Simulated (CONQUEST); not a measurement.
**Single-point calculation, with input and output: SnO**

- system: SnO (4 atoms in the cell)
- method: Kohn-Sham DFT of a periodic cell, PBE, PseudoDojo NC PBE, no spin polarisation (CONQUEST 1.3)

The structure derives from a Materials Project entry.

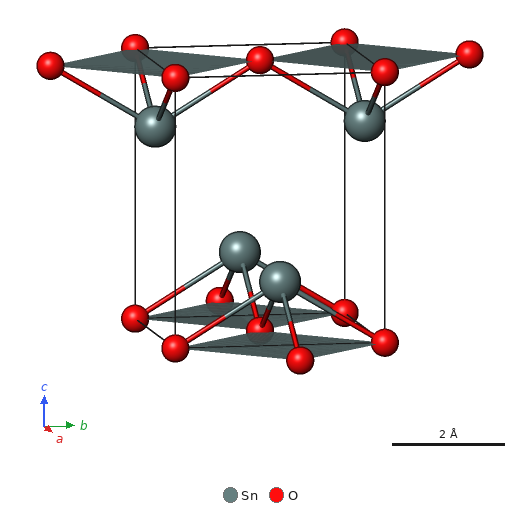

Fig. 1: The input geometry (polyhedral view of the cell of the calculation, seen slightly off an axis; polyhedra are completed across the faces of the cell).

## Summary

```json
{"quantity": "outcome", "value": "converged"}
{"quantity": "space group (tolerance 0.01 Å)", "value": "P4/nmm (129)"}
{"quantity": "electrons treated", "value": "40"}
{"quantity": "free energy", "value": "−5188.3225 eV"}
{"quantity": "Fermi energy", "value": "−4.115 eV"}
{"quantity": "gap on the k-point mesh", "value": "0.38 eV"}
{"quantity": "pressure", "value": "6.61 GPa"}
{"quantity": "largest force (length of the vector)", "value": "0.801 eV/Å"}
{"quantity": "hardware", "value": "1 thread of Intel Xeon (Sapphire Rapids), 16 GiB of memory available, shared host"}
{"quantity": "wall time", "value": "73 s"}
{"quantity": "peak memory", "value": "0.72 GiB"}
```

The cell is under a pressure of 6.6 GPa at this level, so it is not at its equilibrium volume.

## The input
```
IO.Title SnO
IO.Coordinates coords.dat
IO.FractionalAtomicCoords T
IO.Iprint 2
IO.Iprint_init 1
General.NumberOfSpecies 2
General.PseudopotentialType hamann
AtomMove.TypeOfRun static
AtomMove.FullStress T
Grid.GridCutoff 150
DM.SolutionMethod diagon
Diag.MPMesh T
Diag.GammaCentred T
Diag.MPMeshX 7
Diag.MPMeshY 7
Diag.MPMeshZ 6
Diag.kT 0.00183747
minE.SCTolerance 1e-6
SC.MaxIters 100
IO.AtomChargeOutput T
IO.DumpChargeDensity T
IO.DumpTotPot T
%block ChemicalSpeciesLabel
1 118.710 Sn
2 16.000 O
%endblock
```

Command:
```bash
Conquest
```

## What the program printed
```
Simulation cell dimensions:     7.2068 a0 x     7.2068 a0 x     9.2349 a0

      Atomic coordinates (a0)
         Atom         X         Y         Z  Species
            1    0.0000    3.6034    2.1737        1
            2    3.6034    0.0000    7.0613        1
            3    0.0000    0.0000    0.0000        2
            4    3.6034    3.6034    0.0000        2

         Monkhorst-Pack mesh:   7 x   7 x   6 gamma-centred
        This calculation includes non-local pseudopotentials,
         with a maximum core radius of      7.58370955

    Job title: SnO
    Job to be run: static calculation

    Ground state search:
      Support functions represented with PAO basis
      1:1 PAO to SF mapping
      Non-spin-polarised electrons
      Solving for the K matrix using diagonalisation
      Using Fermi-Dirac smearing

    Integration grid size:     40 x   40 x   60

    Integration grid spacing:  0.180 a0 x 0.180 a0 x 0.154 a0

    Number of species:  2
    --------------------------------------------------------
    |   #  mass (au)  Charge (e)  SF Rad (a0)  NSF  Label  |
    --------------------------------------------------------
    |   1    118.710      14.000        7.928   18  Sn     |
    |   2     16.000       6.000        5.225   13  O      |
    --------------------------------------------------------
          SCF tolerance:                 0.00000100
          SCF iterations:               100

    The functional used will be GGA PBE96

           radial cut-off to be used is taken to be max PAO cut-off radius for this species:    7.583710

           greatest ang. mom. for making density from PAOs:  2

           radial cut-off to be used is taken to be max PAO cut-off radius for this species:    4.914330

           greatest ang. mom. for making density from PAOs:  2
    Minimum blocs/proc is     1500. Maximum blocs/proc is     1500
    set_atom_dens: In set_atomic_density, electrons :      40.000000000000
 matrix_size & matrix_size_padH =           62          62

    Screened ion int: energy:    -144.483970570504 Ha

    new_SC_potl: Starting.  Tolerance:  0.10000E-05

    PulayMixSC: Starting Pulay mixing, A_up =  0.500 A_dn =  0.500
    PulayMixSC: Spin non-polarised calculation.
          Harris-Foulkes Energy            :      -190.784815656911945 Ha
          (TS=0 as O(N) or entropic contribution is negligible)
          DFT Total Energy                 :      -190.417146696919616 Ha
          Total number of electrons        :        39.999999999998330
    PulayMixSC: Pulay iteration     1 residual:              0.69154E-02
          Harris-Foulkes Energy            :      -190.734780853623931 Ha
          GroundState Energy (E-(1/2)TS)   :      -190.734859204101923 Ha
          Free Energy (E-TS)               :      -190.734937554579943 Ha
          DFT Total Energy                 :      -190.450590453578769 Ha
          Total number of electrons        :        40.000011346237130
    PulayMixSC: Pulay iteration     2 residual:              0.65845E-02
          Harris-Foulkes Energy            :      -190.668315654926005 Ha
          GroundState Energy (E-(1/2)TS)   :      -190.668319176476047 Ha
          Free Energy (E-TS)               :      -190.668322698026117 Ha
          DFT Total Energy                 :      -190.666246906163650 Ha
          Total number of electrons        :        40.000013649026513
    PulayMixSC: Pulay iteration     3 residual:              0.83367E-03
          Harris-Foulkes Energy            :      -190.668595535737353 Ha
          GroundState Energy (E-(1/2)TS)   :      -190.668608728658711 Ha
          Free Energy (E-TS)               :      -190.668621921580069 Ha
          DFT Total Energy                 :      -190.663485572160482 Ha
          Total number of electrons        :        40.000018685036260
    PulayMixSC: Pulay iteration     4 residual:              0.91431E-03
          Harris-Foulkes Energy            :      -190.667325872749473 Ha
          GroundState Energy (E-(1/2)TS)   :      -190.667331503197374 Ha
          Free Energy (E-TS)               :      -190.667337133645276 Ha
          DFT Total Energy                 :      -190.667320845574238 Ha
          Total number of electrons        :        40.000019260249495
    PulayMixSC: Pulay iteration     5 residual:              0.36445E-04
          Harris-Foulkes Energy            :      -190.667323388714465 Ha
          GroundState Energy (E-(1/2)TS)   :      -190.667329113107485 Ha
          Free Energy (E-TS)               :      -190.667334837500505 Ha
          DFT Total Energy                 :      -190.667323140031385 Ha
          Total number of electrons        :        40.000019281327134
    PulayMixSC: Pulay iteration     6 residual:              0.87617E-05
          Harris-Foulkes Energy            :      -190.667323086636884 Ha
          GroundState Energy (E-(1/2)TS)   :      -190.667328860017250 Ha
          Free Energy (E-TS)               :      -190.667334633397616 Ha
          DFT Total Energy                 :      -190.667323013814496 Ha
          Total number of electrons        :        40.000020075689498
    PulayMixSC: Pulay iteration     7 residual:              0.30538E-05
          Harris-Foulkes Energy            :      -190.667323265137043 Ha
          GroundState Energy (E-(1/2)TS)   :      -190.667329015403141 Ha
          Free Energy (E-TS)               :      -190.667334765669239 Ha
          DFT Total Energy                 :      -190.667323264831651 Ha
          Total number of electrons        :        40.000019402237463
    PulayMixSC: Pulay iteration     8 residual:              0.29389E-06
    PulayMixSC: Reached SCF tolerance of  0.29389E-06 after      8 iterations
      | Number of electrons      =        40.000019
      |* band energy as 2Tr[K.H] =       -27.917900990667057 Ha
      |  screened ion-ion energy =      -144.483970570504368 Ha
      |  Ha correction           =        -0.321321599492294 Ha
      |  XC correction           =       -17.944122364218131 Ha
      | GS Energy as E-(1/2)TS   =      -190.667329015403141 Ha
      | Free Energy as E-TS      =      -190.667334765669239 Ha
      |* Harris-Foulkes energy   =      -190.667323265137043 Ha
      |* DFT total energy        =      -190.667323264831651 Ha
      |  estimated accuracy      =        -0.000000000305391 Ha

    force: Forces on atoms (Ha/a0)
    force:  Atom   X              Y              Z
    force:     1  -0.0000000000   0.0000000000   0.0155724419
    force:     2   0.0000000000  -0.0000000000  -0.0155724419
    force:     3  -0.0000000000  -0.0000000000  -0.0000000000
    force:     4   0.0000000000   0.0000000000   0.0000000000

    force: Maximum force :        0.01557244(Ha/a0) on atom         1 in z direction
    force: Force Residual:        0.01101138 Ha/a0
    force: Total stress:         -7.26827414     0.00000000     0.00000000 GPa
                             0.00000000    -7.26827414     0.00000000
                             0.00000000     0.00000000    -5.29408047
    force: Average pressure:      6.61020958 GPa

    force: Finished force
    get_E_and_F: Change in energy during last step of electronic optimisation: -0.17850E-06

    BIBLIOGRAPHY: Please consider citing the following references in the conquest.bib file

    CONQUEST:         Bowler2002pt, Miyazaki2004, Nakata2020
    Basis:            Bowler2019
    DM:               Bowler:2006xr
    Pseudopotentials: Hamann2013, Bowler2019
    XC functional:    Perdew1996
```

## File coords.dat
```
    7.2068394886     0.0000000000     0.0000000000
    0.0000000000     7.2068394886     0.0000000000
    0.0000000000     0.0000000000     9.2349277318
4
  0.0000000000   0.5000000000   0.2353738600 1 T T T
  0.5000000000   0.0000000000   0.7646261400 1 T T T
  0.0000000000   0.0000000000   0.0000000000 2 T T T
  0.5000000000   0.5000000000   0.0000000000 2 T T T
```

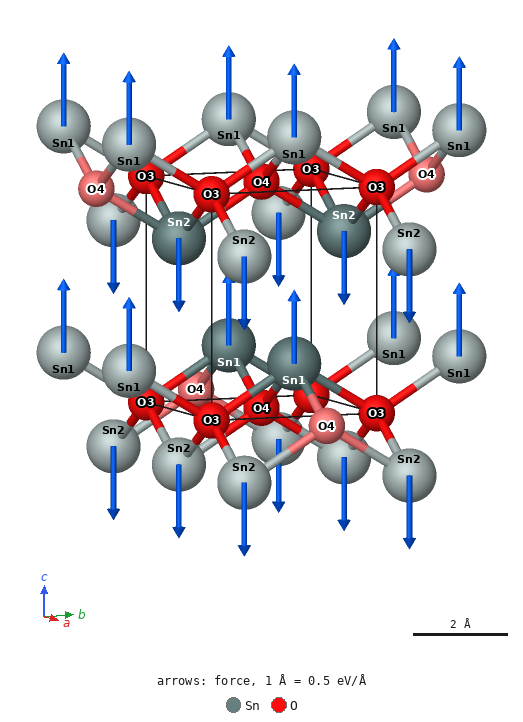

Fig. 2: Forces on the atoms as blue arrows (ball-and-stick view of the cell of the calculation, seen slightly off an axis; neighbours outside the cell are drawn fainter; atoms are numbered from 1 in the order of the input). The largest act on Sn1, Sn2 (0.80 eV/Å). The geometry is not a stationary point of this energy.
